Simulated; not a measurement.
Consider Pt.

```cif
data_structure
_symmetry_space_group_name_H-M 'P 1'
_symmetry_Int_Tables_number 1
_cell_length_a 2.7585
_cell_length_b 4.7814
_cell_length_c 2.7585
_cell_angle_alpha 90.000
_cell_angle_beta 120.000
_cell_angle_gamma 90.000
_cell_volume 31.51
loop_
_atom_site_label
_atom_site_type_symbol
_atom_site_fract_x
_atom_site_fract_y
_atom_site_fract_z
_atom_site_occupancy
Pt1 Pt 0.29294 0.25000 0.71643 1
Pt2 Pt 0.70706 0.75000 0.28357 1
```

Space group P2₁/m; a cell that goes back to a database of computed crystals (as listed there, or changed since), not necessarily the ambient phase.

The calculation used DFT PBE, scalar-relativistic, plane waves, PAW.

**What will maps of the valence pseudo-density and electron localisation function show?**

Pt–Pt (2.76 Å): ρ at the midpoint is about 0.39 e/Å³; the ELF is about 0.30 at the midpoint: no shared electron pair shows on this line.

**Does the calculation give a band gap?**

It is gapless in this calculation (a metal or semimetal).

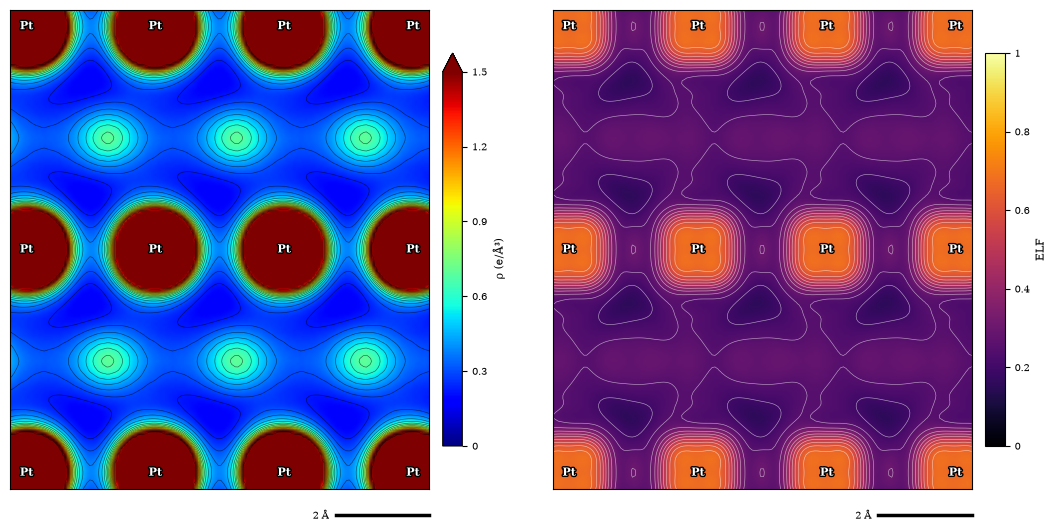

Computed valence pseudo-density and electron localisation function on the (001) plane of the conventional cell, in this order. 

Run time: the PBE single point behind this (2 atoms in its input) took 35 s of wall time on one thread of Arm Neoverse V1. Command: `dft run input.yaml --threads 1 --pin off --max-ram 2048MiB --backend cpu --events-out ev --progress --plain --runs-dir out`. The host was shared, so the time is rough. The program was a development build.
